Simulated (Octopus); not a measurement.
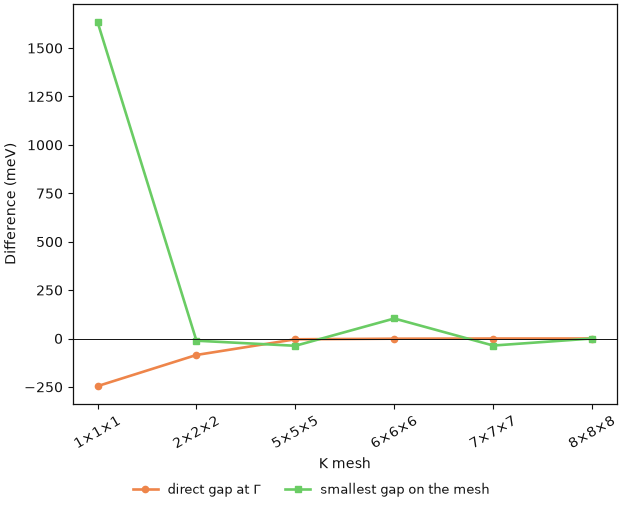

Gaps of diamond-type Si, space group Fd-3m, 2 atoms in the primitive cell (cubic a = 5.444 Å) as the k mesh is raised, all else fixed. The plot shows differences from the last run. Method: BP86, hscv_lda (LDA), collinear spin, random start that ends with little or no moment, no spin-orbit coupling, Fermi-Dirac smearing of 0.15 eV (Octopus 16.4).

How well are these gaps converged with the k mesh?

Answer. The direct gap at Γ starts −246 meV from the last run and stays within 10 meV of it from 5×5×5 on. The smallest gap on the mesh also hangs on how near the points fall to the band edges: over the last three meshes it lies between 0.752 and 0.892 eV, so it isn't settled to 10 meV.

| k mesh | direct gap at Γ (eV) | smallest gap on the mesh (eV) |
| --- | --- | --- |
| 1×1×1 | 2.424 | 2.424 |
| 2×2×2 | 2.585 | 0.777 |
| 5×5×5 | 2.666 | 0.751 |
| 6×6×6 | 2.669 | 0.892 |
| 7×7×7 | 2.670 | 0.752 |
| 8×8×8 | 2.670 | 0.788 |

This is an older set of potentials, less accurate than current ones. The potentials were made for another functional. LDA, GGA and most meta-GGA functionals understate gaps.

Run times: 6 timed runs behind this took 18 s to 3.9 min of wall time each (median 98 s), on one thread of Arm Neoverse V1. Launch command: `OMP_NUM_THREADS=1 octopus > out.log`. The hosts were shared with other jobs, which can slow a run.
